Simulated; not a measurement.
Here is a crystal structure:

```
CELL_PARAMETERS angstrom
4.63934 0.00000 0.00000
0.00000 4.63934 0.00000
0.00000 0.00000 4.63934
ATOMIC_POSITIONS crystal
Gd 0.00000 0.00000 0.00000
In 0.50000 0.00000 0.50000
In 0.00000 0.50000 0.50000
In 0.50000 0.50000 0.00000
```

### Work out the structure from the coordinates.

Formula: GdIn₃. It is primitive cubic, space group Pm-3m (No. 221). The structure is of the kind named Cu₃Au (L1₂) type. With Z = 1, the cell contains 1 Gd, 3 In. The Gd atoms are each bonded to twelve In in a cuboctahedral arrangement at 3.28 Å. Each In atom has eight In and four Gd in a cuboctahedral arrangement (3.28 Å to In, 3.28 Å to Gd) around it. The bonds build a three-dimensional framework.

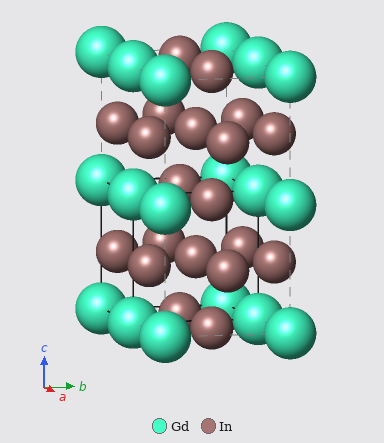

Shown here is a spheres-only view of the crystal, taken slightly off an axis. A block of 2×1×2 cells is shown, with one conventional unit cell in solid outline. Colours: gadolinium teal, indium brown.

The cell started as a structure listed in the Materials Project. Earlier steps of the study may have refined or changed the cell and positions. A calculation with the program used it as input.

Time and hardware: the run behind this (4 atoms in its input) took 4.3 s of wall time on 2 threads of Arm Neoverse V1, with a peak memory of 0.41 GiB. Launch command: `dft run input.yaml --threads 2 --pin off --max-ram 6144MiB --backend cpu --events-out ev --progress --plain --runs-dir out`. The host was shared, so the time is rough. The program was a development build.
